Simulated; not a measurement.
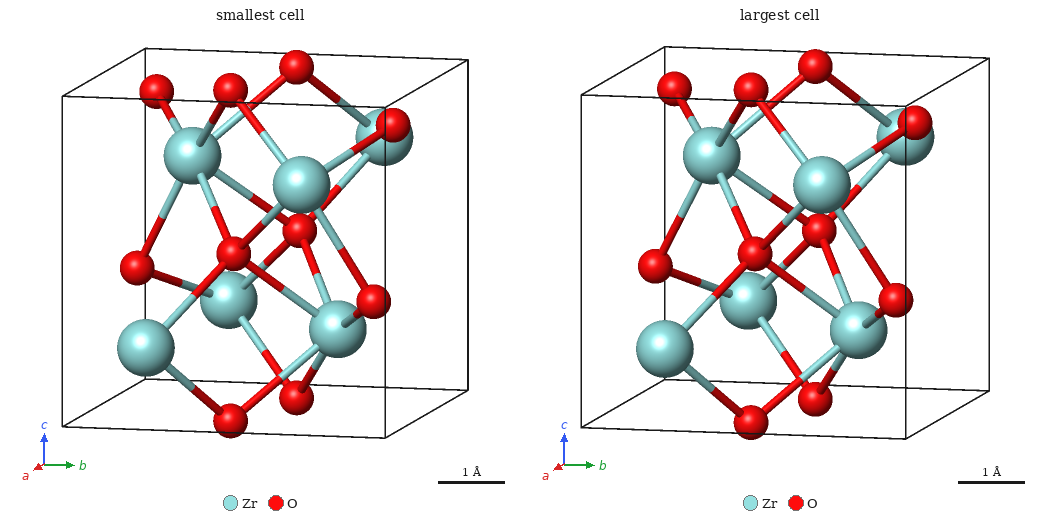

ZrO₂, space group Pca2₁ (No. 29), relaxed (cell and atoms, zero pressure) with four choices of dispersion term on top of PBE; the smallest and the largest of the relaxed conventional cells are drawn to one scale (sticks follow a distance rule). The start was a structure as deposited in the Crystallography Open Database. Other forms of this composition are known.

Alike in all runs: unnamed code; functional PBE; potentials built-in PAW; cutoff 420 eV; k mesh 5 × 5 × 5 on the run's cell of 12 atoms; occupations fermi-dirac, width 0.05 eV; no spin polarisation; no spin-orbit coupling.

| level | volume (Å³/atom) | a (Å) | b (Å) | c (Å) | gap (eV) |
| --- | --- | --- | --- | --- | --- |
| none | 11.60 | 5.324 | 5.098 | 5.128 | 3.86 |
| D3(BJ)-ATM | 11.41 | 5.291 | 5.074 | 5.100 | 3.89 |
| D3(BJ) | 11.38 | 5.286 | 5.070 | 5.095 | 3.90 |
| D4 | ? | ? | ? | ? | ? |

Q: What does D4 give?

A: Volume 11.40 Å³/atom; a 5.289 Å; b 5.072 Å; c 5.098 Å; gap 3.90 eV. That is between D3(BJ) and D3(BJ)-ATM in volume.

Q: Order the levels by the relaxed volume, smallest first.

A: D3(BJ) (11.38 Å³/atom), D4 (11.40 Å³/atom), D3(BJ)-ATM (11.41 Å³/atom), none (11.60 Å³/atom). Rows within a few tenths of a per cent can't be told apart.

Gaps are the least found among the computed k-points; where the band edges lie elsewhere, the true gap is smaller, at times by an eV.

Caveat: the plane-wave basis is chosen anew once the cell has moved, so the energies of steps on either side of that aren't comparable; semilocal functionals give gaps below the measured ones.

Run times: 4 timed runs behind this (inputs of 12 atoms) took 52 to 59 s of wall time each, on 4 threads of Arm Neoverse V2. Of these: PBE+D3(BJ) cell relaxation, 52 s; PBE cell relaxation, 54 s; PBE+D4 cell relaxation, 59 s. Launch command: `dft run input.yaml --threads 4 --pin off --max-ram 11264MiB --backend cpu --events-out ev --progress --plain --runs-dir out`. Each time covers all that its run computed. The hosts were shared, and the program was a development build.
